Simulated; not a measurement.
Consider Hf₇CO₁₆ (cell with a defect).

Input

```
crystal:
  lattice:
    - [-4.2172844662, 0.0, -5.1949677708]
    - [5.0956762483, 5.1770571954, -0.0019235202]
    - [5.0956762483, -5.1770571954, -0.0019235202]
  atoms:
    - { symbol: C, position: [0.2918204177, 0.013006495, 0.555960659] }
    - { symbol: Hf, position: [0.2918204177, 0.513006495, 0.055960659] }
    - { symbol: Hf, position: [0.2081795823, 0.444039341, 0.486993505] }
    - { symbol: Hf, position: [0.2081795823, 0.944039341, 0.986993505] }
    - { symbol: Hf, position: [0.7081795823, 0.486993505, 0.944039341] }
    - { symbol: Hf, position: [0.7081795823, 0.986993505, 0.444039341] }
    - { symbol: Hf, position: [0.7918204177, 0.055960659, 0.013006495] }
    - { symbol: Hf, position: [0.7918204177, 0.555960659, 0.513006495] }
    - { symbol: O, position: [0.0200069734, 0.1044791359, 0.362662482] }
    - { symbol: O, position: [0.0200069734, 0.6044791359, 0.862662482] }
    - { symbol: O, position: [0.4799930266, 0.137337518, 0.8955208641] }
    - { symbol: O, position: [0.4799930266, 0.637337518, 0.3955208641] }
    - { symbol: O, position: [0.9799930266, 0.3955208641, 0.137337518] }
    - { symbol: O, position: [0.9799930266, 0.8955208641, 0.637337518] }
    - { symbol: O, position: [0.5200069734, 0.362662482, 0.6044791359] }
    - { symbol: O, position: [0.5200069734, 0.862662482, 0.1044791359] }
    - { symbol: O, position: [0.6591221479, 0.0338494335, 0.6965076059] }
    - { symbol: O, position: [0.6591221479, 0.5338494335, 0.1965076059] }
    - { symbol: O, position: [0.8408778521, 0.8034923941, 0.9661505665] }
    - { symbol: O, position: [0.8408778521, 0.3034923941, 0.4661505665] }
    - { symbol: O, position: [0.3408778521, 0.4661505665, 0.8034923941] }
    - { symbol: O, position: [0.3408778521, 0.9661505665, 0.3034923941] }
    - { symbol: O, position: [0.1591221479, 0.6965076059, 0.5338494335] }
    - { symbol: O, position: [0.1591221479, 0.1965076059, 0.0338494335] }
  host:
    lattice:
      - [5.0956762483, 0.0, -0.0019235202]
      - [0.0, 5.1770571954, 0.0]
      - [-0.8783917821, 0.0, 5.1968912911]
    atoms:
      - { symbol: Hf, position: [0.2771467363, 0.457045836, 0.7081795823] }
      - { symbol: Hf, position: [0.7228532637, 0.957045836, 0.7918204177] }
      - { symbol: Hf, position: [0.7228532637, 0.542954164, 0.2918204177] }
      - { symbol: Hf, position: [0.2771467363, 0.042954164, 0.2081795823] }
      - { symbol: O, position: [0.4471346445, 0.7418166539, 0.9799930266] }
      - { symbol: O, position: [0.5528653555, 0.2418166539, 0.5200069734] }
      - { symbol: O, position: [0.5528653555, 0.2581833461, 0.0200069734] }
      - { symbol: O, position: [0.4471346445, 0.7581833461, 0.4799930266] }
      - { symbol: O, position: [0.0712348915, 0.3373418277, 0.3408778521] }
      - { symbol: O, position: [0.9287651085, 0.8373418277, 0.1591221479] }
      - { symbol: O, position: [0.9287651085, 0.6626581723, 0.6591221479] }
      - { symbol: O, position: [0.0712348915, 0.1626581723, 0.8408778521] }
basis:
  ecutwfc: 420
  xc_grid: 2
kpoints:
  mp_grid: { grid: [2, 2, 2], shift: [0.5, 0.5, 0.5] }
hamiltonian:
  xc: pbesol
scf:
  occupations: { method: gaussian, width: 0.02 }
output:
  forces: true
  stress: false
  eigenvalues: true
  charged_corrections: { defect_position: [0.29182042, 0.01300649, 0.55596066] }
  write_density: true
  write_potential: true
  elf: true
  volumetric_format: npy
relax:
  adjacent_minimum: "off"
  f_tol: 0.03
  max_steps: 40
```

Run with:

```sh
dft run input.yaml --threads 8 --pin off --max-ram 16384MiB --backend cpu --events-out ev --progress --plain --runs-dir out
```

The fields are those of the run's last geometry, not of the input's.

These are results of DFT PBEsol, scalar-relativistic, plane waves, PAW, not measurements.

Q: What will maps of the valence pseudo-density and electron localisation function show?

A: C–O (1.28 Å): the density is about 2.8 e/Å³ at the midpoint; the ELF peaks at about 0.85 between the atoms (inside overlapping PAW spheres, so only a guide) (a polar covalent bond).
Hf–O (2.07 Å): ρ is about 0.79 e/Å³ halfway; the ELF peaks at about 0.85 in the valence shell of O, 0.6 Å from its nucleus, and drops to about 0.20 between the two atoms; no shared electron pair shows on this line.
Hf–O (2.19 Å): the density is about 0.58 e/Å³ at the midpoint; the ELF peaks at about 0.85 in the valence shell of O, 0.6 Å from its nucleus, and drops to about 0.15 between the two atoms (no localised pair shows between them).

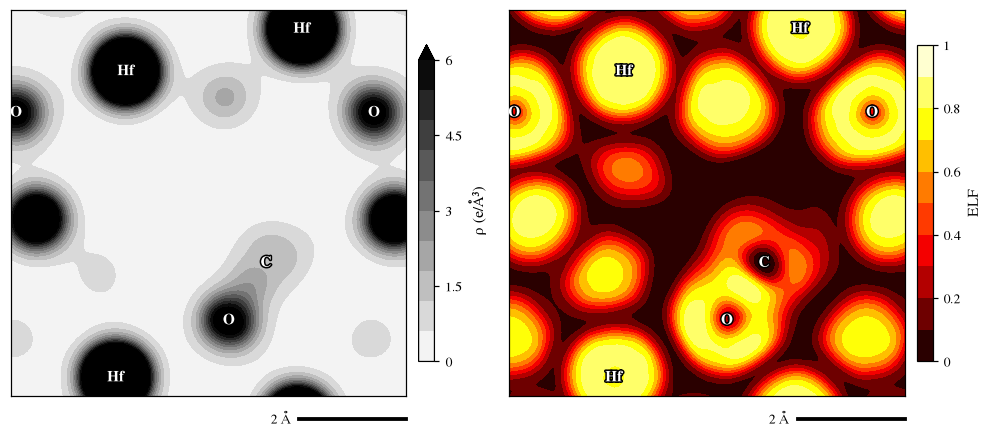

Computed valence pseudo-density and electron localisation function on the (001) plane of the calculation cell, in this order. Atoms just off the plane (Hf, 0.5 Å away and O, 0.6 Å away) can leave unmarked features too.

In a PAW calculation such maps are meaningful between the atoms, not at the nuclei.

The PBEsol relaxation behind this (24 atoms in its input) took 1.8 min of wall time on 8 threads of Arm Neoverse V1, with a peak memory of 1.2 GiB. The machine was shared with other jobs. The program was a development build.
